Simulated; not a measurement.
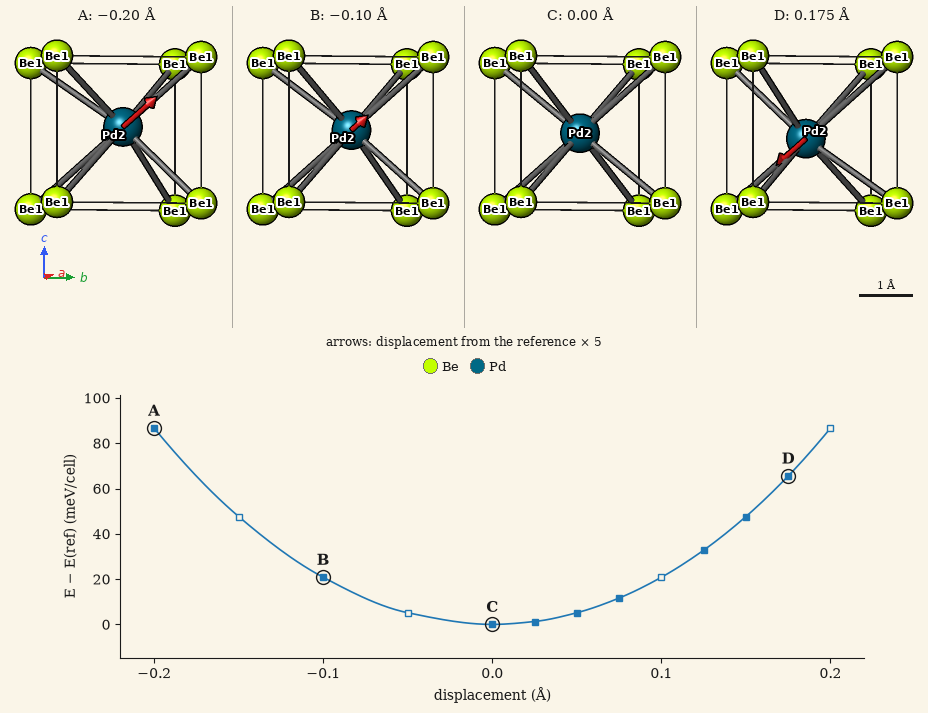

Crystalline BePd (Pm-3m): the whole Pd sublattice is shifted rigidly, towards the nearest copy of atom 1 (Be) at 2.436 Å, all else fixed. The lettered frames are marked on the plot. Hollow markers are points alike by symmetry, not computed again. A ball-and-stick model of the cell of the calculation, seen from a free direction. Red arrows: displacements from the reference.

Level of theory: DFT PBEsol, scalar-relativistic, plane waves, PAW. Settings: plane-wave cutoff 420 eV; k-point mesh 16 × 16 × 16; occupations gaussian; smearing width 0.15 eV; no spin polarisation. Energies (free energies at the smearing named) are counted from the cell as listed in its source, which wasn't relaxed.

Describe the profile.

Answer. Of the computed points the lowest is at the displacement 0.00 Å, 0.0 meV/cell. A fit over the points gives a curvature at zero of about 4.1 eV/Å² per cell. The well is symmetric. At the highest point the shortest interatomic distance is 2.24 Å, against 2.44 Å in the reference. The distortion takes the space group from Pm-3m to R3m.

The computed points:

```csv
displacement (Å),E − E(ref) (meV/cell)
−0.200,86.7
−0.150,47.6
−0.100,20.8
−0.050,5.2
0.000,0.0
0.025,1.3
0.050,5.2
0.075,11.6
0.100,20.8
0.125,32.8
0.150,47.6
0.175,65.5
0.200,86.7
```

Points that are alike by symmetry were computed once.

Time and hardware: 9 of the runs behind this (PBEsol single point; inputs of 2 atoms) took 2.8 to 13 s of wall time each (median 9 s), on one thread of Arm Neoverse V2. Launch command: `dft run input.yaml --threads 1 --pin off --max-ram 2560MiB --backend cpu --events-out ev --progress --plain --runs-dir out`. The hosts were shared, and the program was a development build.
